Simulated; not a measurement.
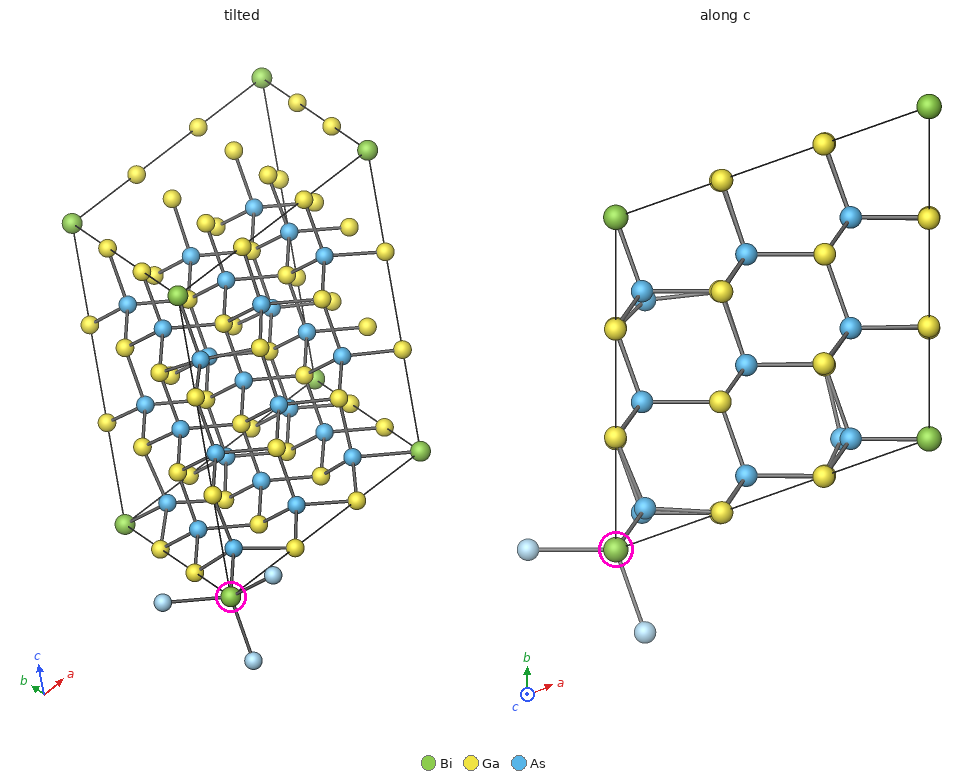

A ball-and-stick rendering, viewed slightly off an axis and along the c axis. Lines trace the edges of the simulation cell. The neighbours of the ringed atom that lie outside the box are added in fainter colours.

Cell parameters: a = 11.993 Å, b = 11.993 Å, c = 11.993 Å, α = 60.00°, β = 60.00°, γ = 60.00°.

The composition is Ga$_{26}$BiAs$_{27}$.

State the lattice type.

Face-centred cubic.

Which atom does the ring mark, and what are its neighbours?

It is the only bismuth atom in the cell, bonded to four As in a tetrahedral arrangement at about 2.7 Å.

To which atoms is each Ga bonded?

Each Ga has four As in a tetrahedral arrangement at about 2.4 Å.

Describe the connectivity.

The bonds build a three-dimensional framework.

The initial geometry was a structure as deposited in the Crystallography Open Database, repeated into a supercell with a point defect put in. The atoms were relaxed in a fixed cell with DFT, PBE, plane-wave PAW, scalar-relativistic.

At this level of theory the cell isn't at rest (compressed, at 5 GPa), so its distances can differ from those at equilibrium, the more so the softer the solid.

Time and hardware: a run of the calculation behind this (54 atoms in its input) took 3.6 min on 4 threads of Arm Neoverse V1, with a peak memory of 8 GiB. Command: `dft run input.yaml --threads 4 --pin off --max-ram 10240MiB --backend cpu --events-out ev --progress --plain --runs-dir out`. The host was shared, so the time is rough. The program was a development build.
